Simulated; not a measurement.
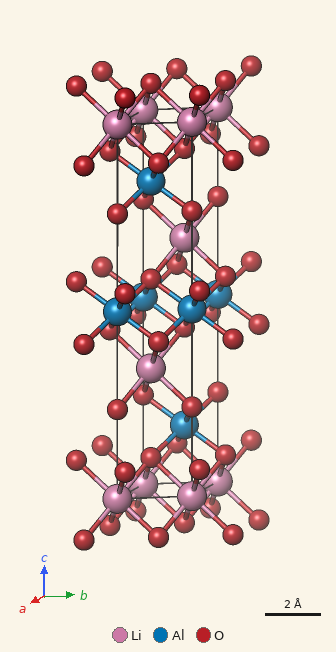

Reference structure: a symmetric starting cell of LiAlO2. A ball-and-stick model of the conventional cell (3 times the calculation's cell), seen slightly off an axis. Lengths and directions refer to the drawn axes.

Level of theory: DFT r2SCAN, scalar-relativistic, plane waves, PAW. Set-up: plane-wave cutoff 500 eV; k-point mesh 9 × 9 × 9; occupations gaussian; smearing width 0.02 eV; no spin polarisation.

Now this is done to it. The cell is strained by +7.4 % along c and +1.4 % across it (volume +10.5 %) and the O atoms are displaced by 0.05 Å relative to the cell. No relaxation follows. The starting cell wasn't computed here and needn't be at equilibrium, so the pressure needn't be due to the change alone.

> What does the calculation give for the changed structure?

Near-neighbour distances before and after: Al–O 1.906 → 1.991 Å, Li–O 2.095 → 2.147 Å. The space group stays R-3m (No. 166). The pressure is −17.3 GPa (not all of it need come from the change, since the unchanged cell can be under pressure at this level too). The principal stresses (compression positive) are −31.7 GPa along c and −10.2 GPa across it. The largest forces, 2.1 eV/Å, act on 2 O atoms of the calculation's cell. The forces point straight back along the displacements (cosine −1.00).

The changed structure in the same view:

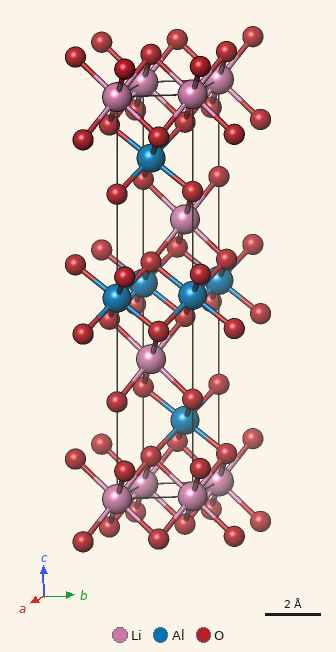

The r2SCAN single point behind this (4 atoms in its input) needed 6.9 s on one thread (processor not recorded). The program was a development build.
